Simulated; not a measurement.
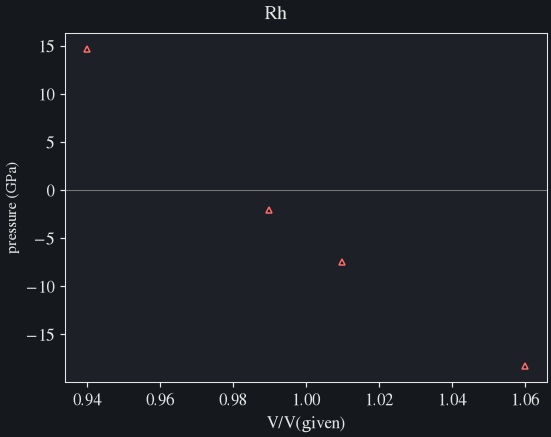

The picture above shows the pressure against V/V(given) for Rh, space group Fm-3m (No. 225).

Structure:
```yaml
crystal:
  lattice:
    - [0.00000, 1.90155, 1.90155]
    - [1.90155, 0.00000, 1.90155]
    - [1.90155, 1.90155, 0.00000]
  atoms:
    - { symbol: Rh, position: [0.00000, 0.00000, 0.00000] }
```

Method: periodic Kohn-Sham DFT of a crystal at fixed atoms, scaled to the stated factor times the given cell; pressure positive in compression. Level: PBEsol.

| setting | value |
| --- | --- |
| method | frozen-core PAW |
| relativity | scalar |
| k mesh | 16×16×16 |
| occupations | Fermi–Dirac |
| smearing width | 0.08 eV |
| wave cutoff | 420 eV |
| PAW set | soft_2 |

V(given) is 13.75 Å³/atom.

The points at V/V(given) 0.96 and 1.00 are left out of the plot. What values does the calculation give there?

| V/V(given) | pressure (GPa) |
| --- | --- |
| 0.96 | 7.3 |
| 1.00 | −4.9 |

Limits of the calculation: PAW files made with PBE.

Time and hardware: 6 timed runs behind this took 2.8 to 6.7 s of wall time each (median 2.9 s), on one thread of Arm Neoverse V1. The hosts were shared, so the times are rough. The program was a development build.
